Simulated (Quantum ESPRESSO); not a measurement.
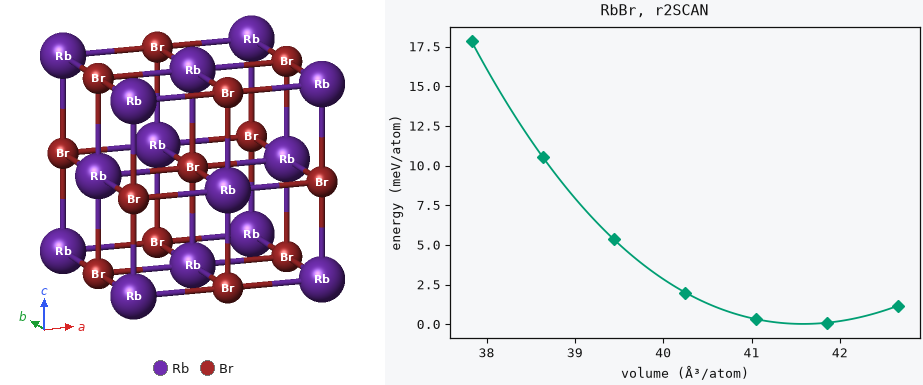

Plotted: energy against volume for RbBr, space group Fm-3m (No. 225). The conventional cell is drawn beside the plot.

Structure:
```xyz
2
Lattice="0.0000 3.4270 3.4270 3.4270 0.0000 3.4270 3.4270 3.4270 0.0000" Properties=species:S:1:pos:R:3 pbc="T T T"
Rb    0.0000    0.0000    0.0000
Br    3.4270    3.4270    3.4270
```

Computed with Quantum ESPRESSO 7.5: plane-wave DFT, no spin polarisation; energies at scaled volumes of the given cell, shape and fractions fixed, counted from the fit's minimum, third-order Birch-Murnaghan fit. Level: r2SCAN.

```
       setting         value
        k mesh         5×5×5
   occupations   Fermi–Dirac
smearing width       0.05 eV
    potentials  SG15 PBE 1.2
   wave cutoff      625.9 eV
density cutoff       2503 eV
```

From this curve and the settings, what does the calculation give for the pressure at the same points?

The pressure falls from 1.66 GPa at volume 37.83 Å³/atom to −0.35 GPa at 42.66 Å³/atom, and changes sign near 41.54 Å³/atom.

```csv
volume (Å³/atom),pressure (GPa)
37.83,1.66
38.64,1.22
39.44,0.83
40.25,0.48
41.05,0.17
41.86,-0.11
42.66,-0.35
```

Caveats: potentials made for another functional.

The r2SCAN equation of state behind this (2 atoms in its input) took 7.6 min (wall time) on 4 MPI ranks of Arm Neoverse V2. Command: `OMP_NUM_THREADS=1 mpirun -n 4 pw.x -nk 2 -in pw.in > pw.out`. The host was shared with other jobs.
